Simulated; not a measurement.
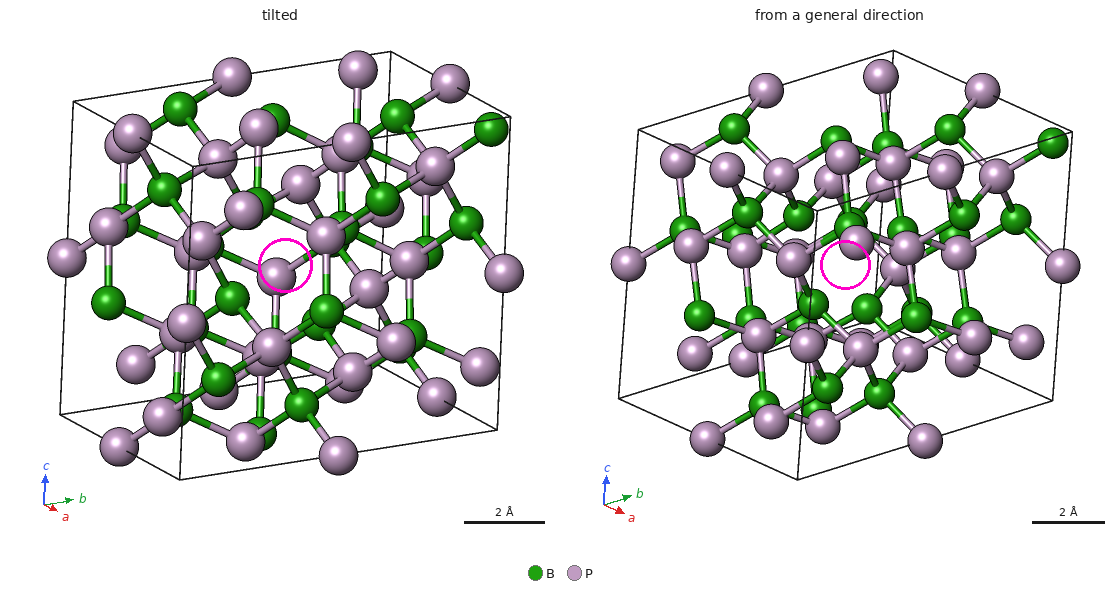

A ball-and-stick rendering, viewed slightly off an axis and from a general direction. Atoms at the boundary of the supercell (the box) are drawn once for each face, edge or corner they touch. The host is BP, in a cell of 48 sites, and the cell carries a charge of +2. A ring marks the defect's site.

What imperfection does the supercell contain?

A phosphorus vacancy. Around the empty site lie four B at about 2.0 Å.

Level of theory and settings: DFT PBE, scalar-relativistic, plane waves, PAW, E_cut = 420 eV, k-points on a 1×1×1 grid, Gaussian smearing of 0.01 eV, collinear spins.

Does the calculation give a net moment?

Yes, a net moment of 1.0 μB per cell in this solution.

The atoms were relaxed in the host's cell with DFT PBE, scalar-relativistic, plane waves, PAW.

Timing: a run of the PBE relaxation behind this (47 atoms in its input) took 19 s of wall time on 4 threads of Intel Xeon Platinum 8375C (Ice Lake), with a peak memory of 0.84 GiB. The machine was shared with other jobs. The program was a development build.
